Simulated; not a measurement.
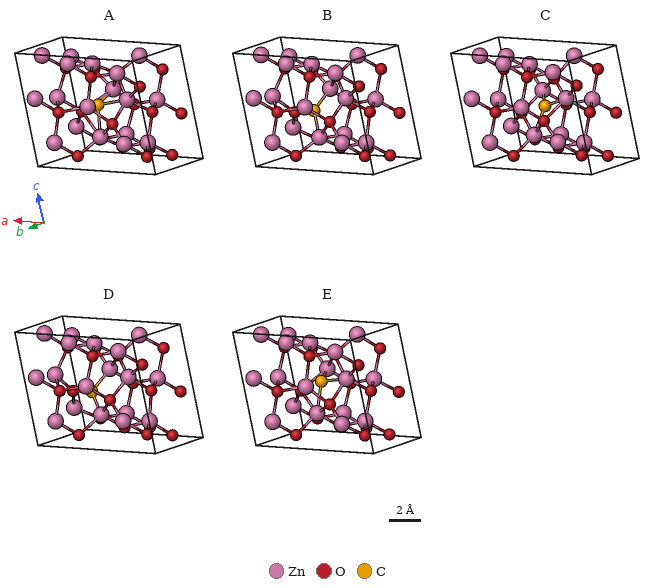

5 geometries from one relaxation of a defect cell of composition Zn18CO18, in shuffled order. The picture is a ball-and-stick view of the cell of the calculation (origin shifted), seen from a free direction.

Case: C interstitial, charge +0, atoms relaxed at the host's cell.

All numbers below come from DFT PBE, scalar-relativistic, plane waves, PAW. Set-up: plane-wave cutoff 420 eV; k-point mesh 2 × 2 × 2; occupations gaussian; smearing width 0.01 eV; mesh shifted by (0.5, 0.5, 0.5); no spin polarisation; atoms relaxed in a fixed cell; force threshold 0.025 eV/Å; at most 45 steps.

### Order the frames from highest to lowest energy.

C, E, A, B, D. They are steps 0, 3, 6, 9, 14, at +4.473 eV per cell of the calculation, +3.031 eV per cell of the calculation, +1.850 eV per cell of the calculation, +0.464 eV per cell of the calculation relative to the last. The energy falls by 4.473 eV per cell of the calculation in 14 geometry steps. Largest force component: 2.1 eV/Å at the start, 0.012 eV/Å at the end. The atom that moves furthest is the C atom (1.49 Å along [3 −1 −1]). By element the largest moves are C 1.49 Å, O 0.86 Å, Zn 0.57 Å. The lattice vectors keep their values. Near-neighbour distances that change, for instance: C–Zn 2.078 → 3.459 Å, C–O 1.867 → 3.097 Å, O–Zn 2.027 → 2.792 Å, O–Zn 2.092 → 2.796 Å. New bonds form, among them: C–O (1.83 → 1.26 Å). Bonds break, among them: C–Zn (2.08 → 3.46 Å), O–Zn (2.03 → 2.79 Å), O–Zn (2.09 → 2.80 Å). Among the angles between lasting bonds that change: O–Zn–C 56.1° → 102.7°, O–Zn–C 156.3° → 113.8°, Zn–O–Zn 108.0° → 148.5°. Cost: 8.1 min on 4 threads of Arm Neoverse V2, on a shared host, peak memory 1.9 GiB.

Limits of the set-up: the k-point mesh is coarse for a cell with partly filled bands; the periodic images lie only 7.8 Å apart, so the values are limited by the cell's size.
